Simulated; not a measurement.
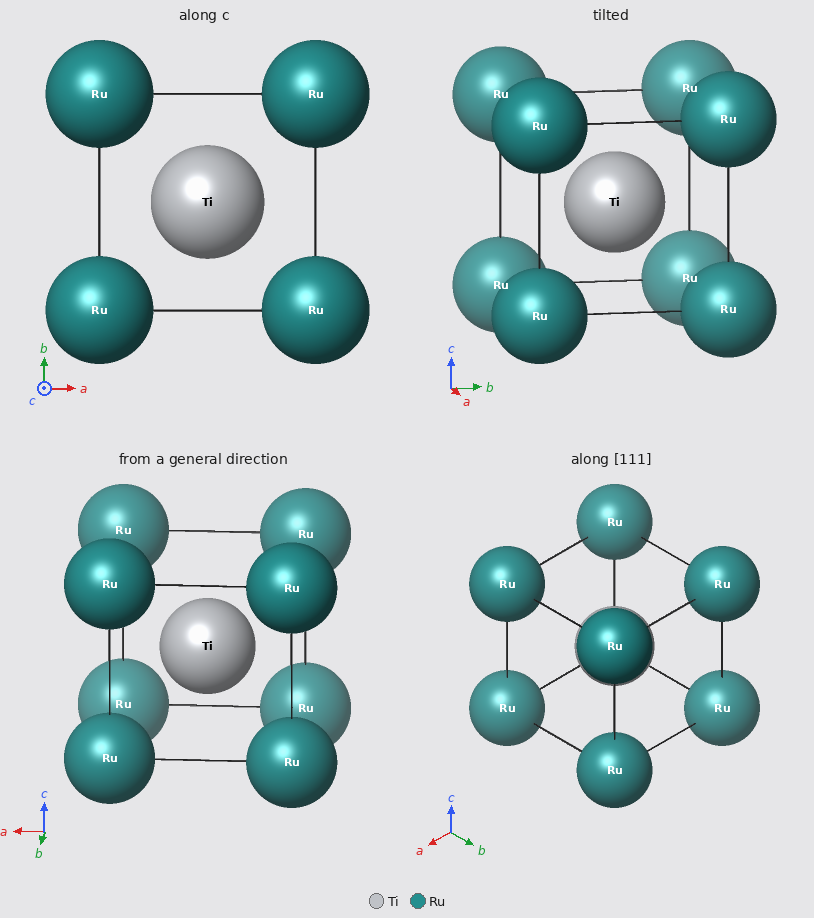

We look at a spheres-only model of the crystal along the c axis, slightly off an axis, from a general direction and along [111]. The conventional unit cell is drawn as a box.

Cell constants: a = 3.158 Å, b = 3.158 Å, c = 3.158 Å, α = 90.00°, β = 90.00°, γ = 90.00°.

Question: Formula?

Answer: TiRu. The cell holds 1 Ti, 1 Ru, counting shared atoms by their share.

Question: Give the space group.

Answer: Pm-3m (No. 221), with Ti on 1b and Ru on 1a.

Question: Which textbook structure type do you recognise?

Answer: Caesium chloride (CsCl, B2) type.

It goes back to a structure as deposited in the Crystallography Open Database. Later steps of the study changed the cell or its atoms. The program was used for an electronic-structure calculation on it.

At this level of theory the cell isn't at rest (stretched, at -17 GPa), so its distances can differ from those at equilibrium, the more so the softer the solid.

Cost: the r2SCAN single point behind this (2 atoms in its input) needed 6.9 s on one thread (processor not recorded). The program was a development build.
